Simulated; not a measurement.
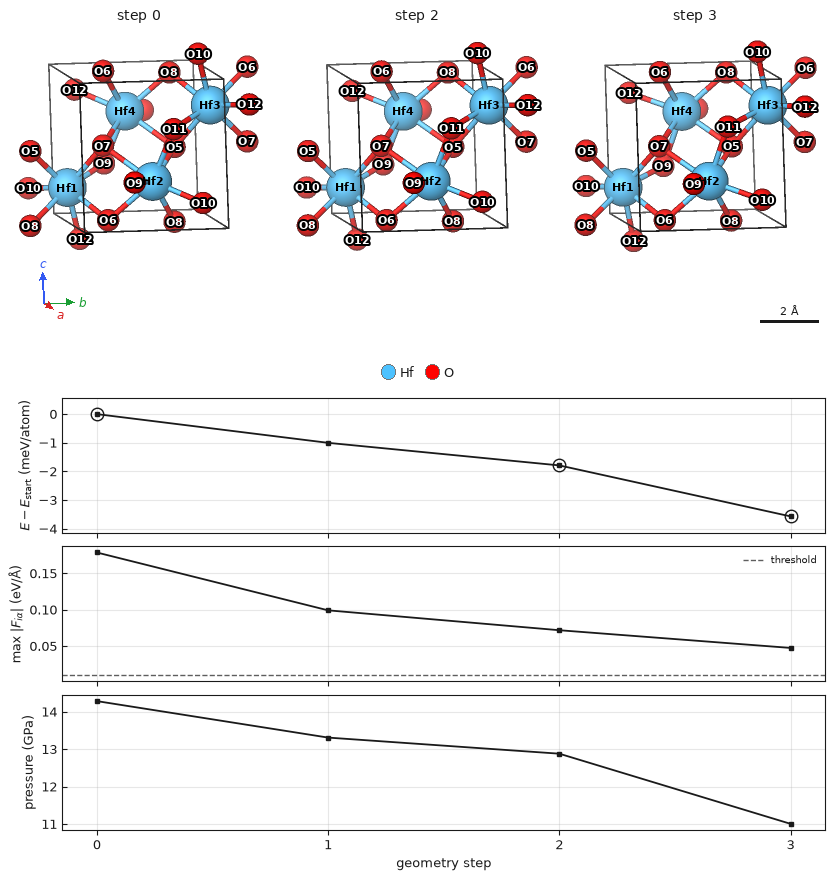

Frames of a relaxation of solid HfO2 (set up in P2_1/c), marked on the history of the run. Style: ball-and-stick. Shown: the cell of the calculation, slightly off an axis.

Case: volume × 0.94, shape and atoms relaxed.

The calculation used an electronic-structure code, DFT PBE, scalar-relativistic, plane waves, PAW.

Input
```yaml
crystal:
  lattice:
    - [5.0442001925, 0.0, 0.0022950788]
    - [0.0, 5.1441639983, 0.0]
    - [-0.8439272349, 0.0, 5.1409375149]
  atoms:
    - { symbol: Hf, position: [0.277029157, 0.0418942841, 0.2082958661] }
    - { symbol: Hf, position: [0.722970843, 0.5418942841, 0.2917041339] }
    - { symbol: Hf, position: [0.722970843, 0.9581057159, 0.7917041339] }
    - { symbol: Hf, position: [0.277029157, 0.4581057159, 0.7082958661] }
    - { symbol: O, position: [0.4456968008, 0.7589769772, 0.4812322978] }
    - { symbol: O, position: [0.5543031992, 0.2589769772, 0.0187677022] }
    - { symbol: O, position: [0.5543031992, 0.2410230228, 0.5187677022] }
    - { symbol: O, position: [0.4456968008, 0.7410230228, 0.9812322978] }
    - { symbol: O, position: [0.0747898389, 0.3435642079, 0.3351706401] }
    - { symbol: O, position: [0.9252101611, 0.8435642079, 0.1648293599] }
    - { symbol: O, position: [0.9252101611, 0.6564357921, 0.6648293599] }
    - { symbol: O, position: [0.0747898389, 0.1564357921, 0.8351706401] }
basis:
  ecutwfc: 420
kpoints:
  mp_grid: { grid: [6, 6, 6] }
hamiltonian:
  xc: pbe
scf:
  occupations: { method: gaussian, width: 0.02 }
output:
  forces: true
  stress: true
  eigenvalues: true
relax:
  adjacent_minimum: "off"
  f_tol: 0.01
  max_steps: 30
  cell: { stress_tol: 0.1, fix: [volume] }
```

Command:
```bash
dft run input.yaml --threads 2 --pin off --max-ram 5120MiB --backend cpu --events-out ev --progress --plain --runs-dir out
```

### What happens along the run?

The run was cut off at its time limit before it had confirmed the relaxation, so the last structure need not be the relaxed one. The largest moves relative to the cell, 0.13 Å, are those of O9, O10, O11 and O12. O9 goes along [1 2 −2]. Largest moves by element: O 0.13 Å, Hf 0.01 Å. The drawn cell changes at constant volume: a 5.044 → 5.026 Å (−0.4 %), b 5.144 → 5.192 Å (+0.9 %), c 5.210 → 5.169 Å (−0.8 %), β 99.3° → 98.5°. Near-neighbour distances that change, for instance: Hf1–O12 2.127 → 2.162 Å, Hf1–Hf3 3.396 → 3.362 Å, Hf1–O9 2.026 → 2.050 Å, Hf1–O6 2.150 → 2.173 Å. The space group stays P2_1/c (No. 14). The energy falls by 3.6 meV per atom in 3 geometry steps. Largest force component: 0.18 eV/Å at the start, 0.048 eV/Å at the end. Pressure: 14.28 GPa at the start and 11.01 GPa at the end. From step 0 to 2: O atoms move most (0.04 Å), energy −1.8 meV per atom. From step 2 to 3: O atoms move most (0.09 Å), energy −1.8 meV per atom.

```csv
step,"E − E(0), meV/atom","largest force component, eV/Å","pressure, GPa"
0,0.00,0.1788,14.28
1,-1.00,0.0992,13.31
2,-1.79,0.0719,12.88
3,-3.57,0.0475,11.01
```
